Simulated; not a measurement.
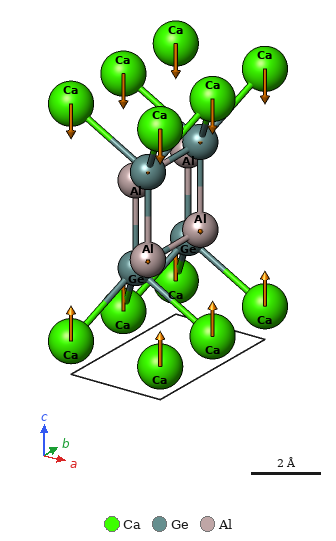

A relaxation of a slab of composition CaAlGe (cut from the P-3m1 phase). The starting structure is drawn; orange arrows show the displacements, 10 times their true length.

The picture is a ball-and-stick view of the 1 × 2 repeat of the cell, outlined in the plane, without the vacuum, seen slightly off an axis.

Case: (0 0 1) slab, atoms relaxed. The slab is the (0 0 1) face of CaAl2Ge2.

The calculation used DFT PBE, scalar-relativistic, plane waves, PAW. Set-up: plane-wave cutoff 420 eV; k-point mesh 9 × 9 × 1; occupations gaussian; smearing width 0.1 eV; no spin polarisation; dipole correction; atoms relaxed in a fixed cell; force threshold 0.02 eV/Å; at most 60 steps.

Q: Atoms of which element are displaced furthest, and by how much?

A: Calcium: up to 0.11 Å, against 0.02 Å for aluminium.

Q: Describe the change and its energy.

A: The largest moves relative to the layer's centre, 0.11 Å, are those of Ca atoms. Largest moves by element: Ca 0.11 Å, Al 0.02 Å, Ge 0.01 Å. The cell stays as it was. Among the contacts that change: Ca–Ge 3.055 → 2.995 Å, Al–Ge 2.558 → 2.551 Å, Al–Ge 2.645 → 2.652 Å. Among the angles between lasting bonds that change: Ge–Ca–Ge 87.0° → 89.2°. The energy falls by 29.6 meV per cell of the calculation in 3 geometry steps. The largest force component goes from 0.25 to 0.0021 eV/Å.

Time and hardware: the PBE relaxation behind this (6 atoms in its input) needed 63 s of wall time on one thread (processor not recorded). The program was a development build.
